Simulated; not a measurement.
**Two runs on Zn**

System: Zn (P6₃/mmc, 2 atoms in the cell).
Method of the first run: DFT, PBE, all-electron LAPW, scalar-relativistic, no spin polarisation.

The structure derives from an entry of the Crystallography Open Database. Text and figures count atoms from 1; the logs count them from 0 in places.

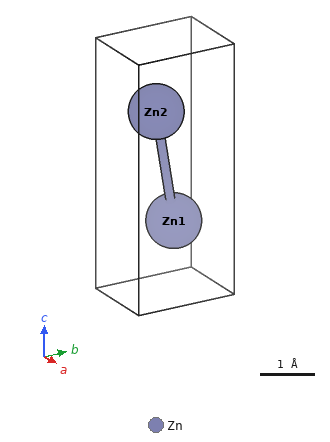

**Figure 1.** The input geometry (ball-and-stick view of the cell of the calculation, seen slightly off an axis; atoms are numbered from 1 in the order of the input). Near neighbours in the crystal (not all of them lie inside the picture): Zn has 12 Zn at 2.66 to 2.85 Å.

The input, the first run:
```yaml
crystal:
  lattice:
    - [2.6647980532, 0.0, 0.0]
    - [-1.3323990266, 2.30778281, 0.0]
    - [0.0, 0.0, 4.798299]
  atoms:
    - { symbol: Zn, position: [0.3333333333, 0.6666666667, 0.25] }
    - { symbol: Zn, position: [0.6666666667, 0.3333333333, 0.75] }
kpoints:
  mp_grid: { grid: [18, 18, 8] }
  band_path:
    path:
      - [0.0, 0.0, 0.0]
      - [0.5, 0.0, 0.0]
      - [0.3333333333, 0.3333333333, 0.0]
      - [0.0, 0.0, 0.0]
      - [0.0, 0.0, 0.5]
      - [0.5, 0.0, 0.5]
      - [0.3333333333, 0.3333333333, 0.5]
      - [0.0, 0.0, 0.5]
      - [0.5, 0.0, 0.5]
    npoints: 5
scf:
  occupations: { method: fermi_dirac, width: 0.03 }
hamiltonian:
  xc: pbe
  pseudopotentials: { kind: all_electron, lapw: { basis_error: 0.00025 } }
output:
  forces: true
  stress: true
  eigenvalues: true
```

Launched with:
```bash
dft run input.yaml --threads 1 --pin off --max-ram 3072MiB --backend cpu --events-out ev --progress --plain --runs-dir out
```

Hardware: 1 thread of Arm Neoverse V1, 24 GiB of memory available, shared host.

Output, shortened to warnings, some set-up lines, iterations and results (the first run):
```
Basis set: ecut = 307.6542943119377 eV, 361 PW (Γ), exchange–correlation at level 2
Symmetry: 24 space group operations
k-points: 185 of 2592
Initial density: superposition of atomic densities (chi_scale 0.1, normalization cell)
[...]
SCF iter   1: F=—  HF=-97746.269060 eV  |F-HF|=—  |Δ(HF+E_count)|=         —  Δρ=1.93e-2  dr2=6.26e-2  ethr=1.56e-4  ⟨swp⟩=3.0  Hψ=29880  notcnv=0
SCF iter   2: F=—  HF=-97746.161135 eV  |F-HF|=—  |Δ(HF+E_count)|=   1.08e-1  Δρ=7.35e-3  dr2=1.26e-2  ethr=1.56e-4  ⟨swp⟩=3.0  Hψ=14876  notcnv=0
SCF iter   3: F=—  HF=-97746.039431 eV  |F-HF|=—  |Δ(HF+E_count)|=   1.22e-1  Δρ=8.64e-3  dr2=1.56e-2  ethr=3.14e-5  ⟨swp⟩=3.0  Hψ=14484  notcnv=0
SCF iter   4: F=—  HF=-97746.034067 eV  |F-HF|=—  |Δ(HF+E_count)|=   5.36e-3  Δρ=3.51e-3  dr2=3.26e-3  ethr=3.14e-5  ⟨swp⟩=2.0  Hψ=12830  notcnv=0
SCF iter   5: F=—  HF=-97746.034709 eV  |F-HF|=—  |Δ(HF+E_count)|=   6.42e-4  Δρ=6.53e-4  dr2=1.17e-4  ethr=2.93e-7  ⟨swp⟩=2.0  Hψ=21996  notcnv=0
SCF iter   6: F=—  HF=-97746.034697 eV  |F-HF|=—  |Δ(HF+E_count)|=   1.19e-5  Δρ=1.12e-4  dr2=3.07e-6  ethr=2.92e-7  ⟨swp⟩=2.1  Hψ=12791  notcnv=0
SCF iter   7: F=—  HF=-97746.034696 eV  |F-HF|=—  |Δ(HF+E_count)|=   1.46e-6  Δρ=2.44e-5  dr2=2.00e-7  ethr=7.67e-9  ⟨swp⟩=2.1  Hψ=12786  notcnv=0
SCF iter   8: F=-97746.034696 eV  HF=-97746.034696 eV  |F-HF|=1.19e-8  |Δ(HF+E_count)|=   1.73e-8  Δρ=5.40e-6  dr2=9.02e-9  ethr=5.00e-10  ⟨swp⟩=2.0  Hψ=12773  notcnv=0
SCF 1 converged in 8 iterations: F = -97746.034696 eV  dr2 = 9.02e-9
NSCF: frozen V_eff on 41 k-points
SCF converged after 8 iterations
Free energy (F): -97746.034696 eV
Harris-Foulkes:  -97746.034696 eV  (|F-HF|=1.19e-8)
Internal energy: -97746.033319 eV  (E = F + TS)
E sigma→0 (E₀):  -97746.034007 eV
Entropy (-TS):   -0.001377 eV (-0.689 meV/atom)
Fermi energy:    14.540404 eV
--- Per-component energies (eV) ---
  E_band       = -1067.290658
  E_kinetic    = 99545.469656
  E_xc         = -3900.669379
  E_electrostatic = -193390.833595  (all electrons and nuclei)
  E_smearing   = -0.001377  (= −TS)
  E_closure    = 0.000000  (closes the sum)
  E_atoms      = -97743.829811  (free atoms, spherical and without spin; not in F)
  Σ components = -97746.034696   (vs F -97746.034696, Δ=0.00e0)
  Basis errors (estimates in eV, not in F): energy 6.1e-5 per atom: plane waves 5.6e-5 (2.9e-5 summed), levels above the bands 6.0e-94, relativity 1.5e-8, radial functions 4.9e-6, core shells 4.7e-12; eigenvalues (radial functions only) 4.1e-7; not estimated: angular momenta, meshes, grids; target …
--- Forces (eV/Å), atoms counted from 1 ---
  atom   1  Zn     0.00000000     0.00000000     0.00000000
  atom   2  Zn     0.00000000    -0.00000000     0.00000000
  max |Σ_I F_I| component: 1.85e-17 eV/Å
--- Stress (GPa, compression-positive) ---
        0.780031      -0.000000       0.000000
        0.000000       0.780031       0.000000
        0.000000       0.000000       3.111553
  P = ⅓ Tr σ = 1.5572 GPa (15.572 kbar)
```

The second run used a changed input.

The two runs side by side:

```tsv
quantity	the first run	the second run
outcome	converged	converged
free energy per atom (eV)	−48873.0173	−48873.0211
energy per atom, smearing taken to zero (eV)	−48873.0170	−48873.0207
pressure (GPa)	1.56	0.25
volume per atom (Å³)	14.75	15.06
largest force (eV/Å)	0.000	0.000
SCF iterations	8	8
irreducible k-points	185	185
plane waves at Γ	361	363
wall time (shared host)	46 s	47 s
```

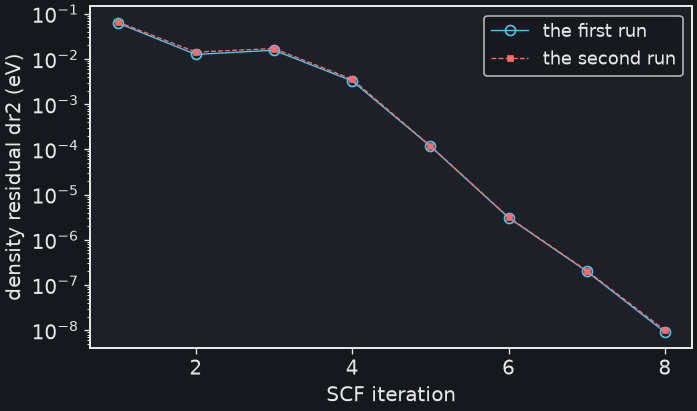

**Figure 2.** Convergence of the two runs: density residual dr2 against the SCF iteration. The first run takes 8 iterations in all, and the second run takes 8.

Which change of the input explains these differences?

The change (lines with − go, lines with + come):
```diff
-    - [0.0, 0.0, 4.798299]
+    - [0.0, 0.0, 4.897233]
```

With the same functional and potentials, the second run lies 3.7 meV per atom lower. The pressure goes from 1.56 to 0.25 GPa. The volume per atom goes from 14.75 to 15.06 Å³. The number of SCF iterations is the same. The plane waves at Γ go from 361 to 363.

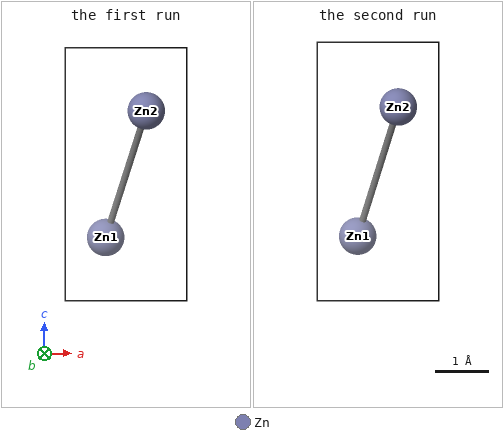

**Figure 3.** The two input geometries at one scale (ball-and-stick view of the cell of the calculation, along the b axis). No atom moves by more than 0.005 Å relative to the cell. The volume changes by +2.1 %, with a = b stay at 2.665 Å, c 4.798 → 4.897 Å (+2.1 %). Among the contacts that change: Zn1–Zn2 2.850 → 2.892 Å.

Output, shortened to warnings, some set-up lines, iterations and results (the second run):
```
Basis set: ecut = 307.6541453300193 eV, 363 PW (Γ), exchange–correlation at level 2
Symmetry: 24 space group operations
k-points: 185 of 2592
Initial density: superposition of atomic densities (chi_scale 0.1, normalization cell)
[...]
SCF iter   1: F=—  HF=-97746.266688 eV  |F-HF|=—  |Δ(HF+E_count)|=         —  Δρ=1.94e-2  dr2=6.61e-2  ethr=1.65e-4  ⟨swp⟩=3.0  Hψ=29767  notcnv=0
SCF iter   2: F=—  HF=-97746.162654 eV  |F-HF|=—  |Δ(HF+E_count)|=   1.04e-1  Δρ=7.64e-3  dr2=1.42e-2  ethr=1.65e-4  ⟨swp⟩=3.0  Hψ=14768  notcnv=0
SCF iter   3: F=—  HF=-97746.046644 eV  |F-HF|=—  |Δ(HF+E_count)|=   1.16e-1  Δρ=8.79e-3  dr2=1.70e-2  ethr=3.56e-5  ⟨swp⟩=3.0  Hψ=14221  notcnv=0
SCF iter   4: F=—  HF=-97746.041457 eV  |F-HF|=—  |Δ(HF+E_count)|=   5.19e-3  Δρ=3.59e-3  dr2=3.54e-3  ethr=3.56e-5  ⟨swp⟩=2.0  Hψ=12848  notcnv=0
SCF iter   5: F=—  HF=-97746.042165 eV  |F-HF|=—  |Δ(HF+E_count)|=   7.08e-4  Δρ=6.51e-4  dr2=1.19e-4  ethr=2.99e-7  ⟨swp⟩=2.0  Hψ=22207  notcnv=0
SCF iter   6: F=—  HF=-97746.042158 eV  |F-HF|=—  |Δ(HF+E_count)|=   7.33e-6  Δρ=1.12e-4  dr2=3.15e-6  ethr=2.98e-7  ⟨swp⟩=2.1  Hψ=12802  notcnv=0
SCF iter   7: F=—  HF=-97746.042157 eV  |F-HF|=—  |Δ(HF+E_count)|=   1.27e-6  Δρ=2.40e-5  dr2=2.06e-7  ethr=7.88e-9  ⟨swp⟩=2.1  Hψ=12809  notcnv=0
SCF iter   8: F=-97746.042157 eV  HF=-97746.042157 eV  |F-HF|=1.20e-8  |Δ(HF+E_count)|=   1.64e-8  Δρ=5.49e-6  dr2=9.88e-9  ethr=5.15e-10  ⟨swp⟩=2.0  Hψ=12781  notcnv=0
SCF 1 converged in 8 iterations: F = -97746.042157 eV  dr2 = 9.88e-9
NSCF: frozen V_eff on 41 k-points
SCF converged after 8 iterations
Free energy (F): -97746.042157 eV
Harris-Foulkes:  -97746.042157 eV  (|F-HF|=1.20e-8)
Internal energy: -97746.040527 eV  (E = F + TS)
E sigma→0 (E₀):  -97746.041342 eV
Entropy (-TS):   -0.001629 eV (-0.815 meV/atom)
Fermi energy:    14.208041 eV
--- Per-component energies (eV) ---
  E_band       = -1080.530988
  E_kinetic    = 99544.777838
  E_xc         = -3900.462745
  E_electrostatic = -193390.355620  (all electrons and nuclei)
  E_smearing   = -0.001629  (= −TS)
  E_closure    = 0.000000  (closes the sum)
  E_atoms      = -97743.829811  (free atoms, spherical and without spin; not in F)
  Σ components = -97746.042157   (vs F -97746.042157, Δ=0.00e0)
  Basis errors (estimates in eV, not in F): energy 6.3e-5 per atom: plane waves 5.8e-5 (3.0e-5 summed), levels above the bands 2.5e-90, relativity 1.5e-8, radial functions 5.1e-6, core shells 5.1e-12; eigenvalues (radial functions only) 4.0e-7; not estimated: angular momenta, meshes, grids; target …
--- Forces (eV/Å), atoms counted from 1 ---
  atom   1  Zn     0.00000000     0.00000000     0.00000000
  atom   2  Zn     0.00000000    -0.00000000     0.00000000
  max |Σ_I F_I| component: 0.00e0 eV/Å
--- Stress (GPa, compression-positive) ---
       -0.126075      -0.000000       0.000000
        0.000000      -0.126075       0.000000
        0.000000       0.000000       0.987666
  P = ⅓ Tr σ = 0.2452 GPa (2.452 kbar)
```
